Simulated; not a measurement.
## Geometry relaxation of Ti₂Co (part 1 of 4)

- system: Ti₂Co (24 atoms in the cell)
- method: DFT PBEsol, scalar-relativistic, plane waves, PAW, no spin polarisation

The structure derives from a Materials Project entry. Figures and captions count atoms from 1; the log counts them from 0 in places.

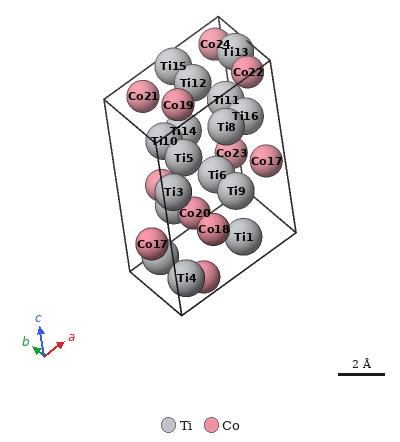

Figure 1. The input geometry (spheres-only view of the cell of the calculation, seen slightly off an axis; atoms are numbered from 1 in the order of the input). An atom can appear more than once, as a periodic image.

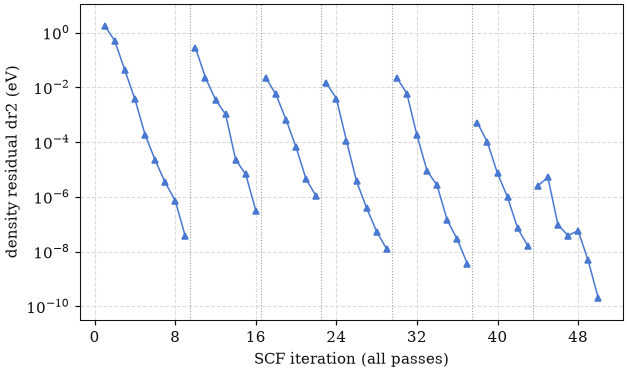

Figure 2. Convergence of the self-consistent field: density residual dr2 against the SCF iteration. The dotted lines part the SCF passes of the relaxation: geometry steps, rejected trials and re-solves on a re-selected basis. The 7 passes take 6 to 9 iterations each, 50 in all.

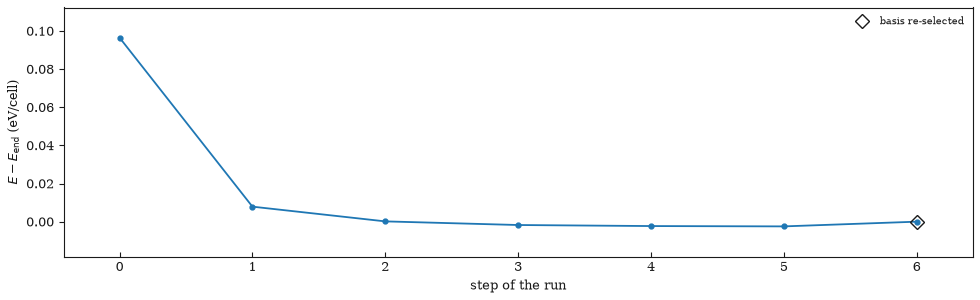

Figure 3. Progress of the relaxation, step by step (the first geometry is step 0 here and step 1 in the log).

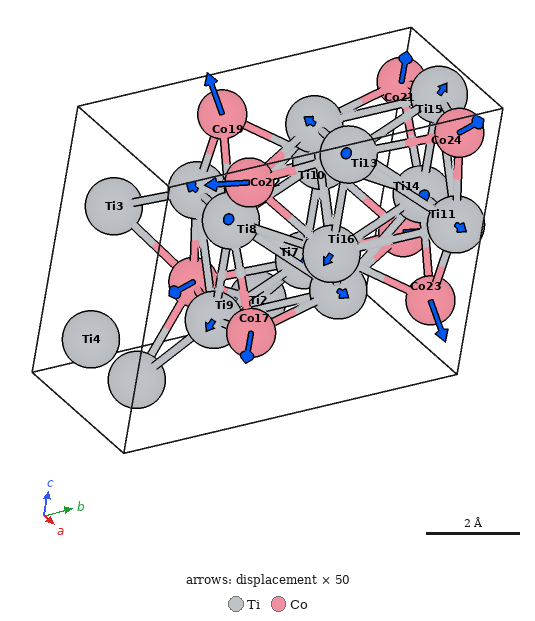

Figure 4. The starting structure with the displacements (without the part carried along by the change of the cell) as blue arrows, magnified 50 times (ball-and-stick view of the cell of the calculation, seen slightly off an axis). The energy falls by 98.9 meV per cell of the calculation in 5 geometry steps. The largest force component goes from 0.074 to 0.00056 eV/Å. Pressure: −3.57 GPa at the start and −0.01 GPa at the end. The largest moves relative to the cell, 0.021 Å, are those of 8 atoms (Co17, Co18, Co19, Co20 and others). Largest moves by element: Co 0.021 Å, Ti 0.007 Å. Cell: a = b = c 7.896 → 7.835 Å (−0.8 %). Volume −2.3 %. Among the contacts that change: Ti1–Co18 2.483 → 2.456 Å, Ti1–Ti12 2.884 → 2.857 Å, Ti10–Ti11 2.965 → 2.939 Å, Ti11–Ti13 2.948 → 2.935 Å. The space group stays Fd-3m (No. 227). A last SCF at the same geometry on a re-selected plane-wave basis shifts the energy by +2.5 meV per cell of the calculation. (Atoms are counted from 1 in the order of the input.)

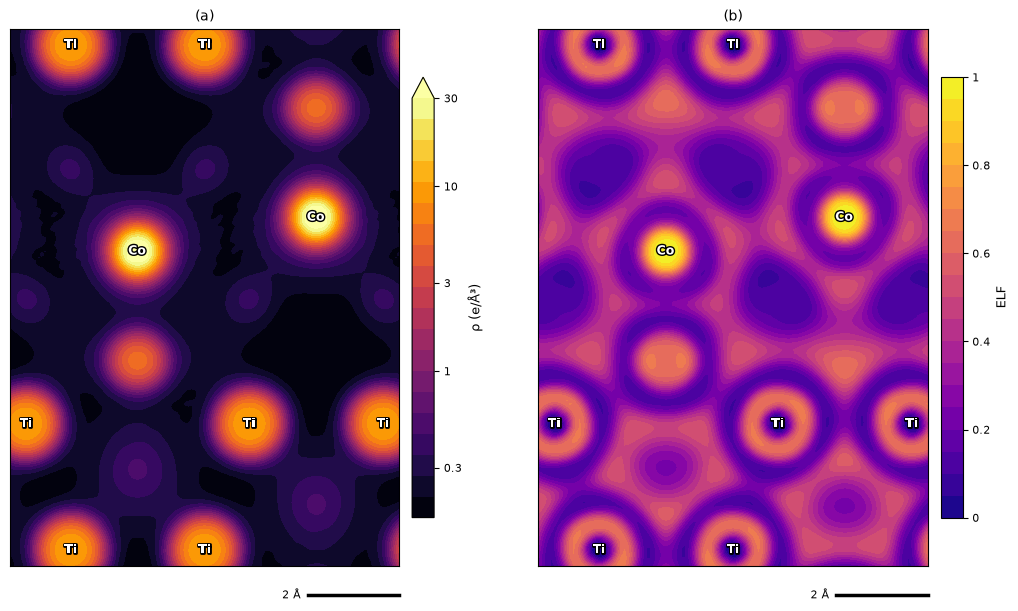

Figure 5. (a) valence charge density (pseudo); (b) electron localisation function on the (11̄0) plane of the calculation cell. The section cuts through Ti and Co sites. Ti–Ti (2.94 Å): ρ at the midpoint is about 0.19 e/Å³; the ELF is about 0.25 at the midpoint (no localised pair between them). Away from the nuclei the density in this plane falls to 0.16 e/Å³ at its lowest. 5. The strong features right at Ti and Co lie inside the PAW spheres (semicore, d or f shells) and say nothing about bonding. The fields are those of the smooth PAW valence density.

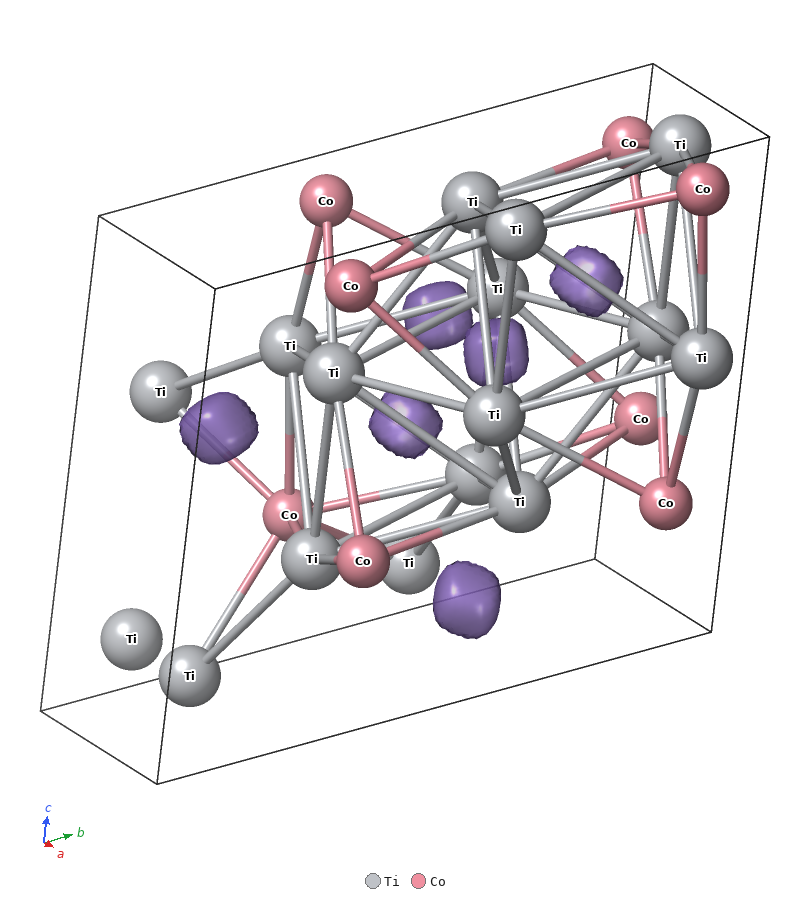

Figure 6. Isosurface of the electron localisation function at 0.65 (purple), seen slightly off an axis. Core shells and regions of very low density are left out. Sticks mark near contacts. The outline is the calculation cell. Values along some short contacts: Ti–Co (2.46 Å): the ELF is about 0.25 at the midpoint (no shared electron pair). Ti–Ti (2.86 Å): the ELF is about 0.15 at the midpoint (no shared electron pair).

The input and output of the run follow.

### The input
```yaml
crystal:
  lattice:
    - [0.0, 5.58308625, 5.58308625]
    - [5.58308625, 0.0, 5.58308625]
    - [5.58308625, 5.58308625, 0.0]
  atoms:
    - { symbol: Ti, position: [0.625, 0.125, 0.125] }
    - { symbol: Ti, position: [0.125, 0.625, 0.125] }
    - { symbol: Ti, position: [0.125, 0.125, 0.625] }
    - { symbol: Ti, position: [0.125, 0.125, 0.125] }
    - { symbol: Ti, position: [0.31329871, 0.31329871, 0.68670129] }
    - { symbol: Ti, position: [0.68670129, 0.68670129, 0.31329871] }
    - { symbol: Ti, position: [0.31329871, 0.68670129, 0.31329871] }
    - { symbol: Ti, position: [0.68670129, 0.31329871, 0.68670129] }
    - { symbol: Ti, position: [0.68670129, 0.31329871, 0.31329871] }
    - { symbol: Ti, position: [0.31329871, 0.68670129, 0.68670129] }
    - { symbol: Ti, position: [0.93670129, 0.93670129, 0.56329871] }
    - { symbol: Ti, position: [0.56329871, 0.56329871, 0.93670129] }
    - { symbol: Ti, position: [0.93670129, 0.56329871, 0.93670129] }
    - { symbol: Ti, position: [0.56329871, 0.93670129, 0.56329871] }
    - { symbol: Ti, position: [0.56329871, 0.93670129, 0.93670129] }
    - { symbol: Ti, position: [0.93670129, 0.56329871, 0.56329871] }
    - { symbol: Co, position: [0.97230582, 0.34256473, 0.34256473] }
    - { symbol: Co, position: [0.34256473, 0.97230582, 0.34256473] }
    - { symbol: Co, position: [0.34256473, 0.34256473, 0.97230582] }
    - { symbol: Co, position: [0.34256473, 0.34256473, 0.34256473] }
    - { symbol: Co, position: [0.27769418, 0.90743527, 0.90743527] }
    - { symbol: Co, position: [0.90743527, 0.27769418, 0.90743527] }
    - { symbol: Co, position: [0.90743527, 0.90743527, 0.27769418] }
    - { symbol: Co, position: [0.90743527, 0.90743527, 0.90743527] }
basis:
  ecutwfc: 420
kpoints:
  mp_grid: { grid: [6, 6, 6] }
hamiltonian:
  xc: pbesol
scf:
  occupations: { method: gaussian, width: 0.1 }
output:
  forces: true
  stress: true
  eigenvalues: true
  write_density: true
  write_potential: true
  elf: true
  volumetric_format: npy
relax:
  adjacent_minimum: "off"
  f_tol: 0.005
  max_steps: 80
  cell: { stress_tol: 0.05 }
```

Command:
```bash
dft run input.yaml --threads 8 --pin off --max-ram 22528MiB --backend cpu --events-out ev --progress --plain --runs-dir out
```

### The program's output
```
Engine: dft, x86_64-unknown-linux-gnu
Pseudopotentials: kind: paw
Pseudopotential: Ti, paw, valence charge 12, recommended cutoff 420 eV (normal), Ti.paw
Pseudopotential: Co, paw, valence charge 17, recommended cutoff 420 eV (normal), Co.paw
Functional definition: PBEsol
  exchange = pbesol_x
  correlation = pbesol_c
Crystal: 24 atoms, lattice volume = 348.059 Å³
Basis set: ecut = 420 eV, 6855 PW (Γ), exchange–correlation on 108×108×108 points (8 copies of the dense FFT grid, shifted against one another)
Bands: 197, of which v1, the nominal top of the filled ones, is band 164 counted from 1 (163 counted from 0)
Symmetry: 48 space group operations
Space group: Fd-3m (ITA 227), of the structure as read, at distance tolerance 7.0e-5 Å
k-points: 16 of 216
Non-local potential: Ti, projectors of the file, l = 0: 3, l = 1: 2, l = 2: 3, l = 3: 1
Non-local potential: Co, projectors of the file, l = 0: 3, l = 1: 2, l = 2: 3, l = 3: 1
PAW form: soft (Blöchl's): semilocal exchange-correlation on the pseudo side does not see the compensation charge
PAW frozen core: Ti, regenerated for the run's functional, and the local potential with it (the file was generated under x = pbe(κ = 0.804, μ = 0.2195149727645171), c = pbe(β = 0.06672455060314922))
PAW frozen core: Co, regenerated for the run's functional, and the local potential with it (the file was generated under x = pbe(κ = 0.804, μ = 0.2195149727645171), c = pbe(β = 0.06672455060314922))
PAW one-centre angular grid: Ti, 590 points (default); XC on 64 Gauss nodes
PAW one-centre angular grid: Co, 590 points (default); XC on 64 Gauss nodes
Initial density: superposition of atomic densities (neutral atoms: chi_scale 0, normalization atom), corrected by the library's trained network
Initial wavefunctions: pseudopotential atomic-orbital guess
Functional: x = pbesol(κ = 0.804, μ = 0.12345679012345678), c = pbesol(β = 0.046)
SCF iter   1: F=—  HF=-80333.851548 eV  |F-HF|=—  |Δ(HF+E_count)|=         —  Δρ=1.65e-2  dr2=1.80e0  ethr=1.77e-3  ⟨swp⟩=6.0  Hψ=10805  notcnv=0
preconditioner: auto → Kerker (q_TF=auto, 2.701 Å⁻¹)  [metal: Δε(μ)=0.003 eV  Ē_g=3.115 eV  σ=0.100 eV  W_gap=0.02  n_scr=112 (ndim 8)  ℏωp=23.2 eV  f_vac=0.000  D(μ)=30.57/eV (n_scr^D=338)]
SCF iter   2: F=—  HF=-80333.664462 eV  |F-HF|=—  |Δ(HF+E_count)|=   1.87e-1  Δρ=6.19e-3  dr2=4.92e-1  ethr=5.49e-4  ⟨swp⟩=2.0  Hψ=3852  notcnv=0  defer=240
SCF iter   3: F=—  HF=-80333.612912 eV  |F-HF|=—  |Δ(HF+E_count)|=   5.16e-2  Δρ=1.77e-3  dr2=4.15e-2  ethr=1.50e-4  ⟨swp⟩=2.0  Hψ=3155  notcnv=0  defer=240
SCF iter   4: F=—  HF=-80333.607585 eV  |F-HF|=—  |Δ(HF+E_count)|=   5.33e-3  Δρ=6.53e-4  dr2=3.69e-3  ethr=1.27e-5  ⟨swp⟩=2.0  Hψ=3953  notcnv=0  defer=240
SCF iter   5: F=—  HF=-80333.606875 eV  |F-HF|=—  |Δ(HF+E_count)|=   7.10e-4  Δρ=2.76e-4  dr2=1.88e-4  ethr=1.13e-6  ⟨swp⟩=2.0  Hψ=3985  notcnv=0  defer=240
SCF iter   6: F=—  HF=-80333.606875 eV  |F-HF|=—  |Δ(HF+E_count)|=   5.46e-7  Δρ=8.08e-5  dr2=2.21e-5  ethr=5.74e-8  ⟨swp⟩=2.0  Hψ=3663  notcnv=0  defer=240
SCF iter   7: F=—  HF=-80333.606730 eV  |F-HF|=—  |Δ(HF+E_count)|=   1.46e-4  Δρ=3.27e-5  dr2=3.33e-6  ethr=6.75e-9  ⟨swp⟩=2.0  Hψ=4150  notcnv=0  defer=240
SCF iter   8: F=—  HF=-80333.606730 eV  |F-HF|=—  |Δ(HF+E_count)|=   2.20e-7  Δρ=1.61e-5  dr2=7.27e-7  ethr=1.02e-9  ⟨swp⟩=2.0  Hψ=3906  notcnv=0  defer=240
SCF iter   9: F=-80333.606730 eV  HF=-80333.606730 eV  |F-HF|=2.78e-8  |Δ(HF+E_count)|=   7.08e-8  Δρ=3.02e-6  dr2=3.58e-8  ethr=3.05e-11  ⟨swp⟩=13.0  Hψ=20831  notcnv=0
SCF 1 converged in 9 iterations: F = -80333.606730 eV  dr2 = 3.58e-8
  greatest PAW one-centre occupation: 1.000 electrons in one spin orbital (limit 2), on the Co atom at site 22 (counted from 0), in its partial waves of l = 0
relax step   1: F+E_penalty+E_count = -80333.60672951 eV  Δ(F+E_penalty+E_count) = +0.000e0 eV  max|allowed force component| = 7.354e-2 eV/Å  Δτ_max = 0.0000 Å  P = -3.572 GPa  Ω = 348.059 Å³  (9 SCF iters, dr2 threshold 1.00e-7 eV, accepted)
Crystal: 24 atoms, lattice volume = 338.493 Å³
Basis set: ecut = 420 eV, 6615 PW (Γ), exchange–correlation on 108×108×108 points (8 copies of the dense FFT grid, shifted against one another)
Initial density: handed on by an earlier stage of this run
Initial wavefunctions: those handed on with the density
iter 1 solved again at ethr=8.40e-5 eV; its pass at ethr=3.10e-3 eV (dr2=2.76e-1 eV) is discarded
SCF iter   1: F=—  HF=-80333.717836 eV  |F-HF|=—  |Δ(HF+E_count)|=         —  Δρ=9.77e-3  dr2=2.84e-1  ethr=8.40e-5  ⟨swp⟩=1.1  Hψ=14559  notcnv=0
preconditioner: auto → Kerker (q_TF=auto, 2.714 Å⁻¹)  [metal: Δε(μ)=0.005 eV  Ē_g=3.143 eV  σ=0.100 eV  W_gap=0.03  n_scr=112 (ndim 8)  ℏωp=23.5 eV  f_vac=0.000  D(μ)=32.42/eV (n_scr^D=410)]
SCF iter   2: F=—  HF=-80333.698156 eV  |F-HF|=—  |Δ(HF+E_count)|=   1.97e-2  Δρ=2.02e-3  dr2=2.27e-2  ethr=8.40e-5  ⟨swp⟩=1.4  Hψ=3217  notcnv=0
SCF iter   3: F=—  HF=-80333.695966 eV  |F-HF|=—  |Δ(HF+E_count)|=   2.19e-3  Δρ=6.04e-4  dr2=3.51e-3  ethr=6.91e-6  ⟨swp⟩=2.0  Hψ=3615  notcnv=0
SCF iter   4: F=—  HF=-80333.695569 eV  |F-HF|=—  |Δ(HF+E_count)|=   3.97e-4  Δρ=4.85e-4  dr2=1.03e-3  ethr=1.07e-6  ⟨swp⟩=2.0  Hψ=4217  notcnv=0
SCF iter   5: F=—  HF=-80333.695321 eV  |F-HF|=—  |Δ(HF+E_count)|=   2.48e-4  Δρ=1.04e-4  dr2=2.26e-5  ethr=3.14e-7  ⟨swp⟩=2.0  Hψ=3545  notcnv=0
SCF iter   6: F=—  HF=-80333.695323 eV  |F-HF|=—  |Δ(HF+E_count)|=   2.30e-6  Δρ=4.31e-5  dr2=6.65e-6  ethr=7.32e-10  ⟨swp⟩=13.6  Hψ=28061  notcnv=0
SCF iter   7: F=-80333.695322 eV  HF=-80333.695322 eV  |F-HF|=2.05e-7  |Δ(HF+E_count)|=   1.22e-6  Δρ=9.46e-6  dr2=3.15e-7  ethr=7.32e-10  ⟨swp⟩=9.5  Hψ=23890  notcnv=0
SCF 2 converged in 7 iterations: F = -80333.695322 eV  dr2 = 3.15e-7
relax step   2: F+E_penalty+E_count = -80333.69532178 eV  Δ(F+E_penalty+E_count) = -8.859e-2 eV  max|allowed force component| = 7.043e-2 eV/Å  Δτ_max = 0.0107 Å  P = +0.938 GPa  Ω = 338.493 Å³  energy of the carried Pulay correction = +3.500e-3 eV  (7 SCF iters, dr2 threshold 2.40e-6 eV, accepted)
Crystal: 24 atoms, lattice volume = 340.143 Å³
iter 1 solved again at ethr=7.02e-6 eV; its pass at ethr=3.10e-3 eV (dr2=2.30e-2 eV) is discarded
SCF iter   1: F=—  HF=-80333.706081 eV  |F-HF|=—  |Δ(HF+E_count)|=         —  Δρ=1.89e-3  dr2=2.21e-2  ethr=7.02e-6  ⟨swp⟩=2.0  Hψ=11857  notcnv=0
preconditioner: auto → Kerker (q_TF=auto, 2.712 Å⁻¹)  [metal: Δε(μ)=0.007 eV  Ē_g=3.125 eV  σ=0.100 eV  W_gap=0.04  n_scr=112 (ndim 8)  ℏωp=23.5 eV  f_vac=0.000  D(μ)=32.73/eV (n_scr^D=410)]
SCF iter   2: F=—  HF=-80333.704134 eV  |F-HF|=—  |Δ(HF+E_count)|=   1.95e-3  Δρ=6.45e-4  dr2=5.48e-3  ethr=6.74e-6  ⟨swp⟩=1.2  Hψ=3156  notcnv=0
SCF iter   3: F=—  HF=-80333.703344 eV  |F-HF|=—  |Δ(HF+E_count)|=   7.90e-4  Δρ=2.13e-4  dr2=6.64e-4  ethr=1.67e-6  ⟨swp⟩=2.0  Hψ=3487  notcnv=0
SCF iter   4: F=—  HF=-80333.703051 eV  |F-HF|=—  |Δ(HF+E_count)|=   2.93e-4  Δρ=1.31e-4  dr2=6.48e-5  ethr=2.02e-7  ⟨swp⟩=2.0  Hψ=4239  notcnv=0
SCF iter   5: F=—  HF=-80333.703045 eV  |F-HF|=—  |Δ(HF+E_count)|=   5.63e-6  Δρ=4.34e-5  dr2=4.31e-6  ethr=1.97e-8  ⟨swp⟩=2.0  Hψ=4047  notcnv=0
SCF iter   6: F=-80333.703044 eV  HF=-80333.703045 eV  |F-HF|=8.71e-7  |Δ(HF+E_count)|=   5.84e-8  Δρ=1.84e-5  dr2=1.04e-6  ethr=6.70e-10  ⟨swp⟩=11.8  Hψ=22799  notcnv=0
SCF 3 converged in 6 iterations: F = -80333.703044 eV  dr2 = 1.04e-6
  Residual-converged pass: ⟨swp⟩=1.0  Hψ=3216  notcnv=0  max |occ|·‖R‖ = 6.9e-9 eV (tolerance 1.0e-8 eV)  dr2=1.04e-6  dr2_onsite=1.14e-7  max |Δocc| = 4.6e-11
  greatest PAW one-centre occupation: 1.000 electrons in one spin orbital (limit 2), on the Co atom at site 21 (counted from 0), in its partial waves of l = 0
relax step   3: F+E_penalty+E_count = -80333.70304412 eV  Δ(F+E_penalty+E_count) = -7.722e-3 eV  max|allowed force component| = 2.686e-2 eV/Å  Δτ_max = 0.0072 Å  P = +0.052 GPa  Ω = 340.143 Å³  energy of the carried Pulay correction = +2.890e-3 eV  (6 SCF iters, dr2 threshold 2.20e-6 eV, accepted)
Crystal: 24 atoms, lattice volume = 340.113 Å³
iter 1 solved again at ethr=4.56e-6 eV; its pass at ethr=3.10e-3 eV (dr2=1.50e-2 eV) is discarded
SCF iter   1: F=—  HF=-80333.706197 eV  |F-HF|=—  |Δ(HF+E_count)|=         —  Δρ=1.11e-3  dr2=1.45e-2  ethr=4.56e-6  ⟨swp⟩=1.4  Hψ=11302  notcnv=0
preconditioner: auto → Kerker (q_TF=auto, 2.712 Å⁻¹)  [metal: Δε(μ)=0.003 eV  Ē_g=3.127 eV  σ=0.100 eV  W_gap=0.02  n_scr=112 (ndim 8)  ℏωp=23.5 eV  f_vac=0.000  D(μ)=32.85/eV (n_scr^D=410)]
SCF iter   2: F=—  HF=-80333.705416 eV  |F-HF|=—  |Δ(HF+E_count)|=   7.81e-4  Δρ=5.29e-4  dr2=3.88e-3  ethr=4.43e-6  ⟨swp⟩=1.0  Hψ=3152  notcnv=0
SCF iter   3: F=—  HF=-80333.705091 eV  |F-HF|=—  |Δ(HF+E_count)|=   3.25e-4  Δρ=8.94e-5  dr2=1.13e-4  ethr=1.18e-6  ⟨swp⟩=2.0  Hψ=3395  notcnv=0
SCF iter   4: F=—  HF=-80333.705061 eV  |F-HF|=—  |Δ(HF+E_count)|=   3.06e-5  Δρ=2.91e-5  dr2=3.72e-6  ethr=3.46e-8  ⟨swp⟩=2.0  Hψ=4236  notcnv=0
SCF iter   5: F=—  HF=-80333.704948 eV  |F-HF|=—  |Δ(HF+E_count)|=   1.12e-4  Δρ=8.12e-6  dr2=3.94e-7  ethr=1.14e-9  ⟨swp⟩=2.0  Hψ=4271  notcnv=0
SCF iter   6: F=—  HF=-80333.704948 eV  |F-HF|=—  |Δ(HF+E_count)|=   5.29e-8  Δρ=3.87e-6  dr2=5.34e-8  ethr=1.37e-11  ⟨swp⟩=10.5  Hψ=20224  notcnv=0
SCF iter   7: F=-80333.704948 eV  HF=-80333.704948 eV  |F-HF|=9.55e-9  |Δ(HF+E_count)|=   6.68e-9  Δρ=1.89e-6  dr2=1.23e-8  ethr=1.37e-11  ⟨swp⟩=7.1  Hψ=17299  notcnv=0
SCF 4 converged in 7 iterations: F = -80333.704948 eV  dr2 = 1.23e-8
  greatest PAW one-centre occupation: 1.000 electrons in one spin orbital (limit 2), on the Co atom at site 23 (counted from 0), in its partial waves of l = 0
relax step   4: F+E_penalty+E_count = -80333.70494827 eV  Δ(F+E_penalty+E_count) = -1.904e-3 eV  max|allowed force component| = 1.416e-2 eV/Å  Δτ_max = 0.0057 Å  P = +0.036 GPa  Ω = 340.113 Å³  energy of the carried Pulay correction = +2.901e-3 eV  (7 SCF iters, dr2 threshold 4.51e-8 eV, accepted)
```

Run time: the PBEsol cell relaxation behind this (24 atoms in its input) took 3.2 min (wall time) on 8 threads of Intel Xeon at 2.5 GHz (Skylake/Cascade Lake), with a peak memory of 3.2 GiB. The host was shared, so the time is rough. The program was a development build.
